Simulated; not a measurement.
```xyz
10
Lattice="4.1712 0.0000 0.0000 0.0000 4.1712 0.0000 0.0000 0.0000 12.4249" Properties=species:S:1:pos:R:3 pbc="T T T"
Ba    0.0000    0.0000    0.0000
Ba    2.0856    2.0856    6.2125
Ru    2.0856    0.0000    3.1062
Ru    0.0000    2.0856    9.3187
Ru    0.0000    2.0856    3.1062
Ru    2.0856    0.0000    9.3187
As    0.0000    0.0000    4.3317
As    2.0856    2.0856   10.5442
As    0.0000    0.0000    8.0932
As    2.0856    2.0856    1.8808
```

Space group I4/mmm; a cell that goes back to a database of computed crystals (as listed there, or changed since), not necessarily the ambient phase; computed pressure about −3 GPa in this cell.

Level of theory: Kohn-Sham DFT of a periodic cell, PBEsol, built-in PAW.

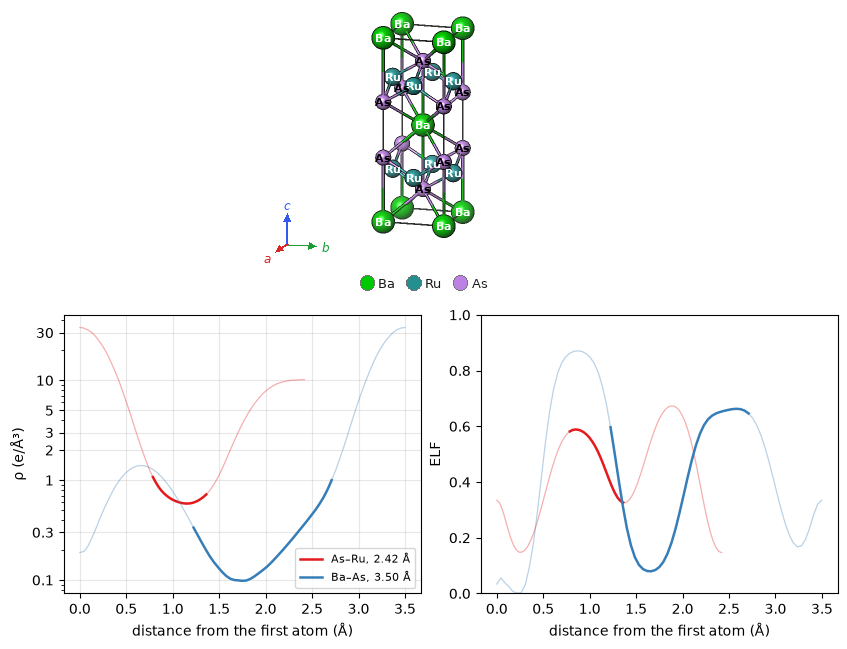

BaAs$_{2}$Ru$_{2}$. Valence charge density (pseudo) and ELF along straight lines between neighbouring atoms. Thin, pale parts lie inside the atomic spheres. The structure is drawn too.

Core electrons are frozen (PAW), and the valence fields are smoothed inside the atomic spheres.

**What can be read from the curves?**

As–Ru (2.42 Å): the density is about 0.59 e/Å³ at the midpoint; the ELF is about 0.40 at the midpoint.
Ba–As (3.50 Å): ρ is about 0.1 e/Å³ halfway; the ELF is about 0.10 at the midpoint: no shared electron pair shows on this line.

Timing: the run behind this (5 atoms in its input) took 26 s of wall time on 2 threads of Intel Xeon Platinum 8488C (Sapphire Rapids), with a peak memory of 1 GiB. Command: `dft run input.yaml --threads 2 --pin off --max-ram 5632MiB --backend cpu --events-out ev --progress --plain --runs-dir out`. The host was shared, and the program was a development build.
